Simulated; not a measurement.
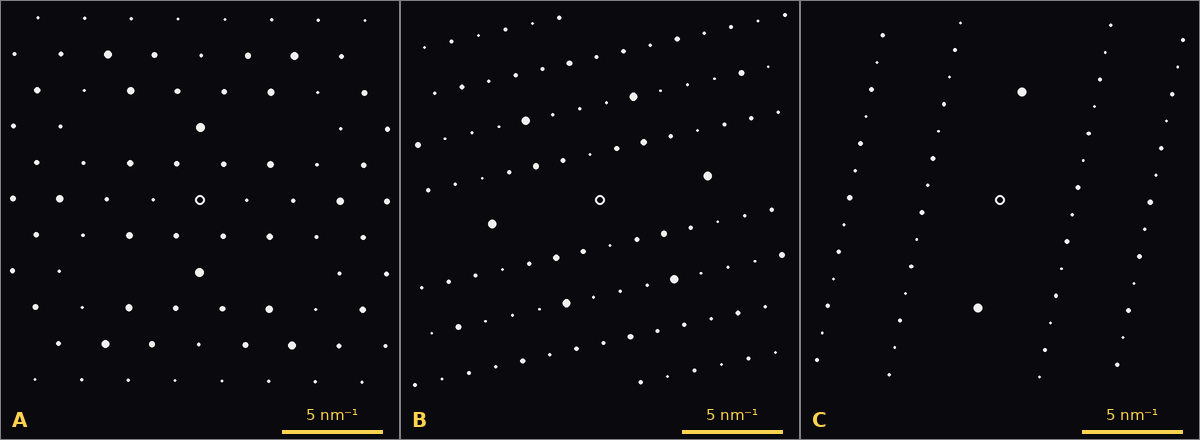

The patterns are kinematic simulations for 200 kV electrons (no multiple scattering; isotropic B = 0.5 Å²).

All three come from Ge, space group P4_32_12 (No. 96), a = 6.05 Å, c = 7.25 Å. Structure: the geometry relaxed with DFT, RPBE, plane waves (420 eV) with PAW, scalar-relativistic.

Assign the zone axes [110], [111], [210] to A, B and C.

Answer. A is [111]: centred rectangular net of -1 0 1 at d = 4.65 Å and 0 -1 1 at d = 4.65 Å, at 65.7°. B is [110]: rectangular net of 0 0 1 (itself extinct) at d = 7.25 Å and 1 -1 0 (weak) at d = 4.28 Å, at 90.0°. C is [210]: rectangular net of 0 0 1 (itself extinct) at d = 7.25 Å and 1 -2 0 (weak) at d = 2.71 Å, at 90.0°.

Cost: the RPBE relaxation behind this (12 atoms in its input) took 22 s of wall time on 4 threads of Arm Neoverse V2, with a peak memory of 0.85 GiB. The host was shared, and the program was a development build.
